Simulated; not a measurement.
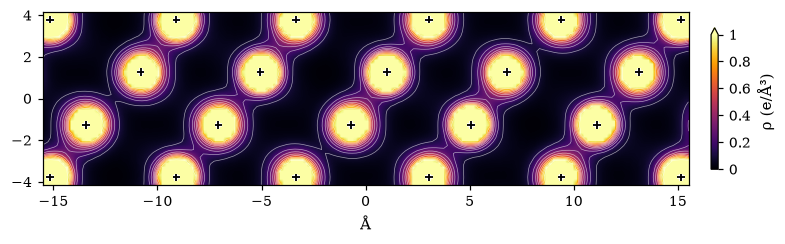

The valence pseudo-density on a plane through atoms (crosses mark nuclei in the plane).

Level of theory: DFT PBEsol, scalar-relativistic, plane waves, PAW.

Candidates:
A. Hf$_{3}$N$_{2}$, a = 3.19 Å, b = 3.19 Å, c = 23.12 Å, α = 90.00°, β = 90.00°, γ = 120.00°. Space group R-3m; a cell that goes back to a database of computed crystals (as listed there, or changed since), not necessarily the ambient phase.
B. GaSb (slab), a = 4.31 Å, b = 7.10 Å, c = 23.70 Å, α = 90.00°, β = 90.00°, γ = 90.00°. Not relaxed (largest force 1.1 eV/Å).
C. Bi$_{2}$Te$_{3}$, a = 4.38 Å, b = 4.38 Å, c = 30.32 Å, α = 90.00°, β = 90.00°, γ = 120.00°. Space group R-3m.

**Which system is this?**

Candidate C: Bi$_{2}$Te$_{3}$ on the (110) plane of the conventional cell, which holds Bi and Te. Bi–Te (3.06 Å): ρ is about 0.29 e/Å³ halfway. Bi–Te (3.23 Å): ρ is about 0.21 e/Å³ halfway.

Wall times: PBEsol single point (12 atoms), 2.4 min on one thread; PBEsol cell relaxation (2 runs, 5 atoms), 5.8 to 8.6 min each on 1 to 2 threads. They ran on various AMD EPYC and Intel Xeon processors. Each time covers all that its run computed. The hosts were shared, and the program was a development build.
